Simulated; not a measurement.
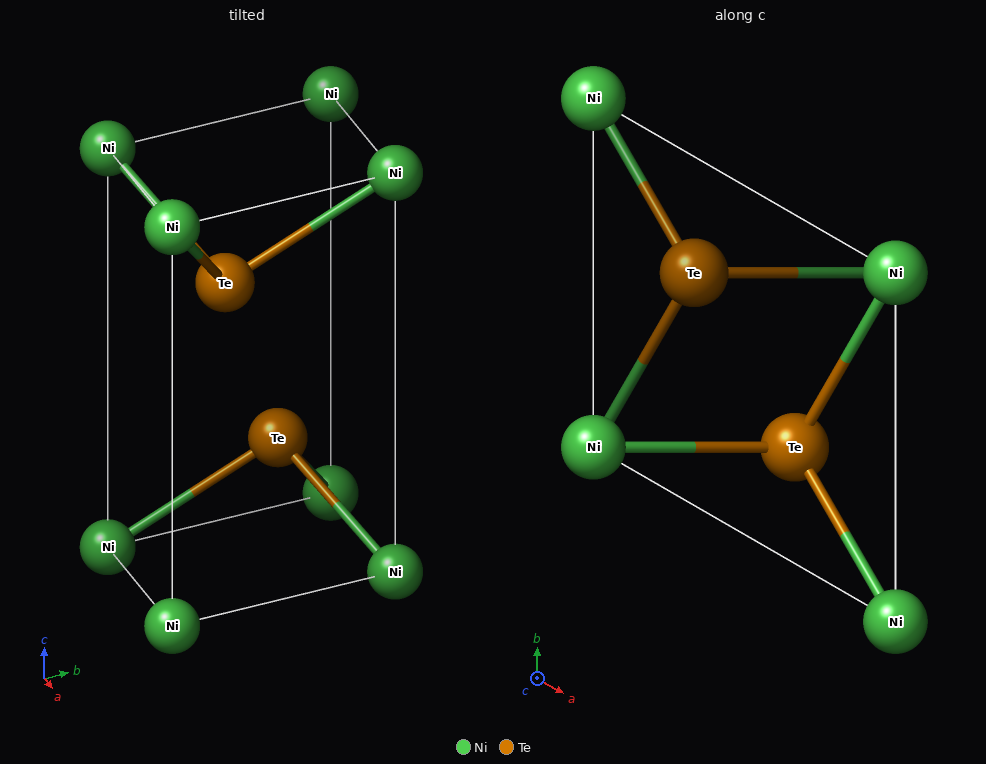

Crystal structure, ball-and-stick style, seen slightly off an axis and along the c axis. The conventional unit cell is outlined; an atom on or near a face, edge or corner is repeated at each equivalent position.

Size of the cell: a = 3.861 Å, b = 3.861 Å, c = 5.297 Å, α = 90.00°, β = 90.00°, γ = 120.00°.

### Read off the composition.

NiTe₂. The cell holds 1 Ni, 2 Te, counting shared atoms by their share.

### What is the Hermann-Mauguin symbol of the space group?

P-3m1 (No. 164), with Ni on 1a and Te on 2d.

### What is Te bonded to?

Three Ni in a trigonal pyramidal arrangement at about 2.6 Å.

Provenance: a structure as deposited in the Crystallography Open Database. Earlier steps of the study may have refined or changed the cell and positions. A calculation with the program used it as input.

The run behind this (3 atoms in its input) took 2.7 s of wall time on 2 threads (processor not recorded). The program was a development build.
